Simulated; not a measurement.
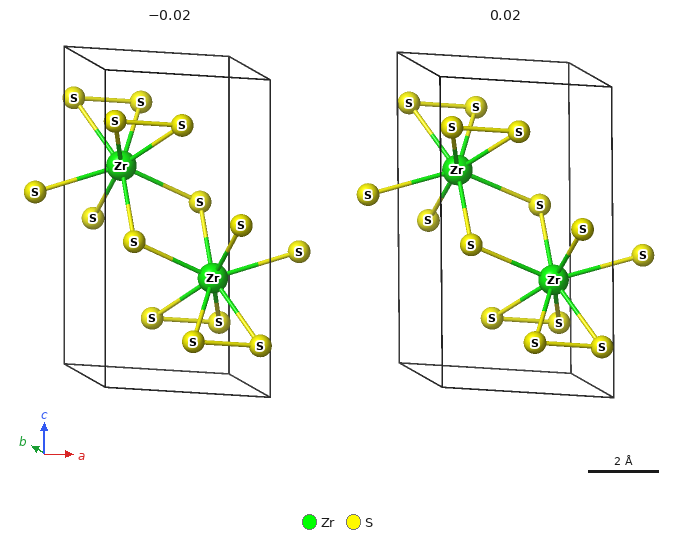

Crystalline ZrS₃ (set up in P2_1/m), under biaxial strain in the a–b plane (c and atoms relaxed), with energies (extrapolated to zero smearing) counted from the relaxed crystal, which is the row at zero. The picture shows the first and the last member. A ball-and-stick model of the cell of the calculation, seen slightly off an axis.

Computed with an electronic-structure code: DFT r2SCAN, scalar-relativistic, plane waves, PAW. Set-up: plane-wave cutoff 500 eV; k-point mesh 6 × 8 × 4; occupations gaussian; smearing width 0.02 eV; no spin polarisation; force threshold 0.008 eV/Å.

```
strain  energy (meV/atom)  a (Å)  b (Å)  c (Å)  band gap (eV)
 −0.02               8.03  5.081  3.577  9.346           1.20
 −0.01               1.95  5.133  3.613  9.296           1.35
   0.0               0.00  5.185  3.650  9.247           1.49
  0.01                  ?      ?      ?      ?              ?
  0.02               7.31  5.289  3.723  9.152           1.61
```

Q: Fill in the missing row.

A: A parabola through three neighbouring rows (−0.01, 0.0, 0.02) gives, with Lagrange weights, (−0.3333)(1.95) + (1.0000)(0.00) + (0.3333)(7.31) = 1.79 meV/atom. The calculation gives 1.87 meV/atom (a = 5.237 Å, b = 3.686 Å, c = 9.199 Å). The estimate is 0.08 meV/atom too low. For the gap a parabola through the rows −0.01, 0.0, 0.02 gives 1.58 eV, and the calculation 1.56 eV (semilocal gaps, lower than measured ones as a rule). From the first member to the last: S–Zr 2.703 → 2.787 Å, S–Zr 2.606 → 2.634 Å.

The whole series:

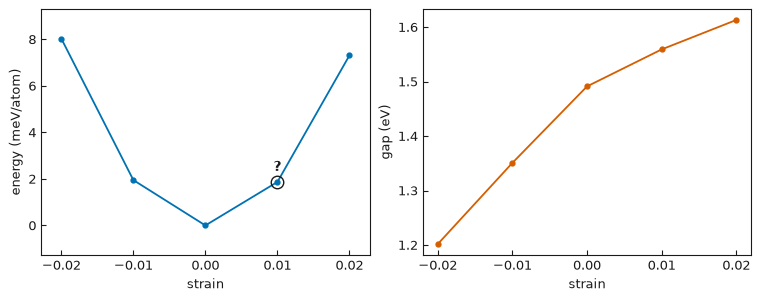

Whether another phase lies lower wasn't checked.

Limits of the set-up: without a dispersion correction the spacing of layers or molecules that only dispersion holds together is unreliable.

Wall times with 8 atoms in the input, where recorded: r2SCAN single point, 23 s; r2SCAN cell relaxation (4 runs), 1.9 to 2.5 min each. They ran on 2 threads of Arm Neoverse V2. Launch command: `dft run input.yaml --threads 2 --pin off --max-ram 5120MiB --backend cpu --events-out ev --progress --plain --runs-dir out`. The times give a sense of scale, and aren't a controlled comparison. The hosts were shared, and the program was a development build.
